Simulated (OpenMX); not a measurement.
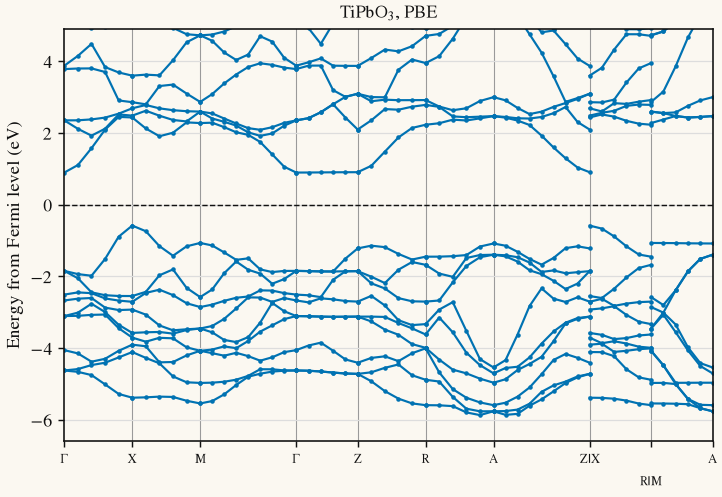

Describe the figure.

Band structure of TiPbO₃, space group P4mm (No. 99), 5 atoms in the cell (a = 3.880 Å, c = 4.286 Å (tetragonal axes)). Method: PBE, OpenMX 2013 PBE set, Pb8.0-s3p2d2, Ti7.0-s2p2d1, O6.0-s2p2, grid cutoff 500 Ry, no spin polarisation, no spin-orbit coupling, 5×5×5 k mesh, Fermi-Dirac smearing of 0.05 eV (OpenMX 3.8.5). Energies are counted from the Fermi level.

A semiconductor. The gap along this path is 1.48 eV and indirect, from the valence-band top at X to the conduction-band bottom at Γ; the smallest direct gap is 2.12 eV, at Z. At Z the lowest conduction band lies only 0.01 eV higher. The top valence level at X is a single band, not degenerate (spin aside). The top valence band spans 1.4 eV and the lowest conduction band 1.6 eV. The direct gaps are 3.02 eV at X, 2.74 eV at Γ and 2.12 eV at Z.

The basis of atomic orbitals isn't converged, which shifts gaps and empty levels. Spin-orbit coupling is left out, which matters for Pb. The cell is at 7 GPa in this functional and basis. The cell is a database's computed one.

Timing: the PBE band structure behind this (5 atoms in its input) took 2.5 min of wall time on one thread of Arm Neoverse V2. Command: `openmx TiPbO3.dat -nt 1 > TiPbO3.std`. The host was shared with other jobs, which can slow a run.
